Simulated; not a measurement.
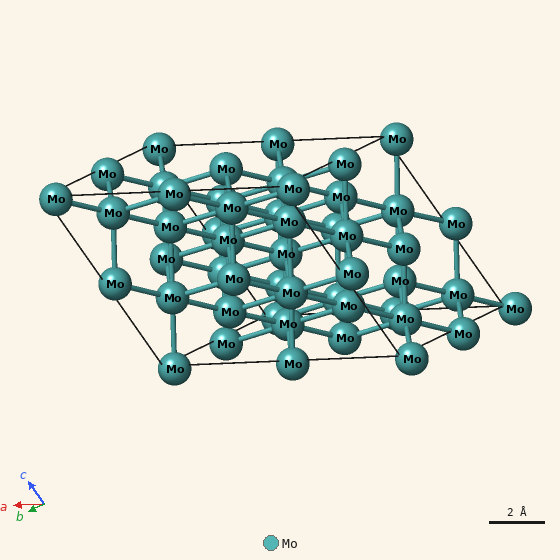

Ball-and-stick drawing of the structure, looking from a general direction. The parallelepiped is the supercell. The host is Mo, in a cell of 32 sites, and the cell is neutral.

> Spot the defect.

A molybdenum vacancy. Around the empty site lie 14 Mo at about 2.7 to 3.1 Å.

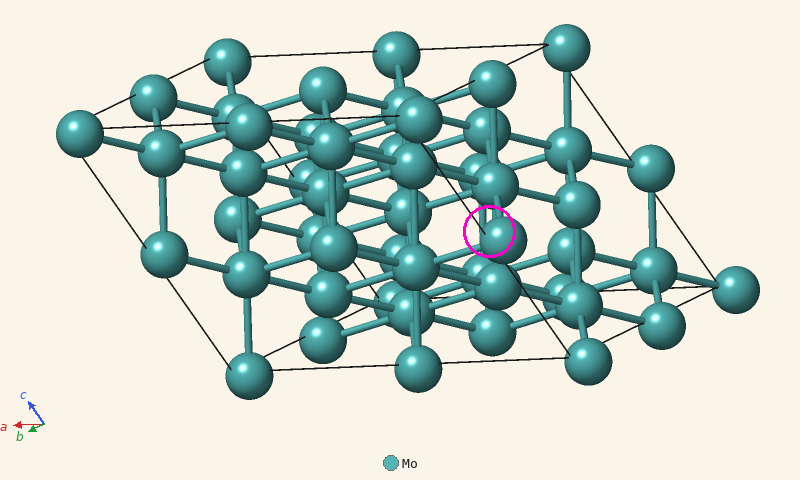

The same cell with a ring at the defect's site.

The atoms were relaxed in the host's cell with DFT LDA, scalar-relativistic, plane waves, PAW.

The LDA relaxation behind this (31 atoms in its input) took 2.1 min of wall time on 4 threads of Arm Neoverse V1, with a peak memory of 2.7 GiB. The machine was shared, and the program was a development build.
